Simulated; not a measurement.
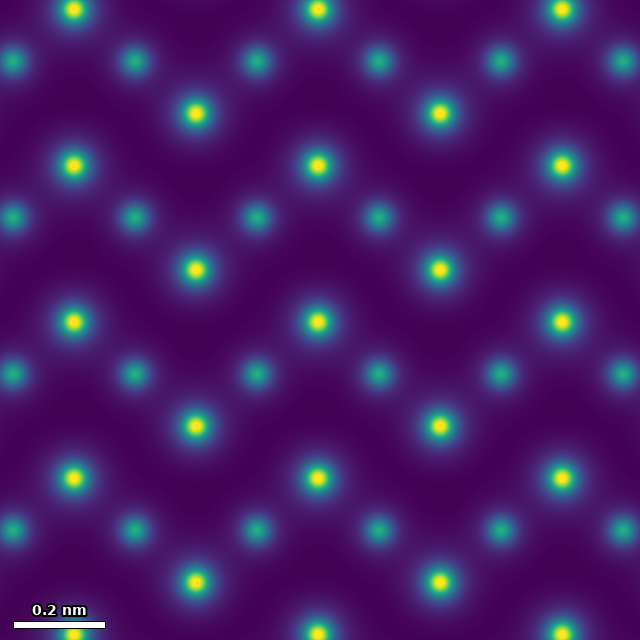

Projected-potential map of NiTe (P6_3/mmc, No. 194) along [100]. Computed as the sum of neutral-atom potentials (tabulated electron scattering factors, B = 0.8 Å²) projected along the beam and smoothed by 0.25 Å; brighter is more positive. Atomic positions: a calculation's starting geometry.

> Describe what the image shows.

The columns repeat on a rectangular net of 3.45 × 5.38 Å (plane group p2mg). The brightest columns hold 1 Te per repeat; in falling brightness follow 1 Ni (about 60 %). Brightness is counted from the darkest point of the image. The closest visible columns (Ni and Te) are 1.77 Å apart in projection. Along the beam the structure repeats every 3.98 Å (by the cell; the image doesn't show it).

```csv
column,atoms along the beam per repeat,peak brightness
Te,1 Te,100 %
Ni,1 Ni,60 %
```

Timing: the calculation behind this (4 atoms in its input) needed 4.8 s (wall time) on 2 threads (processor not recorded). The program was a development build.
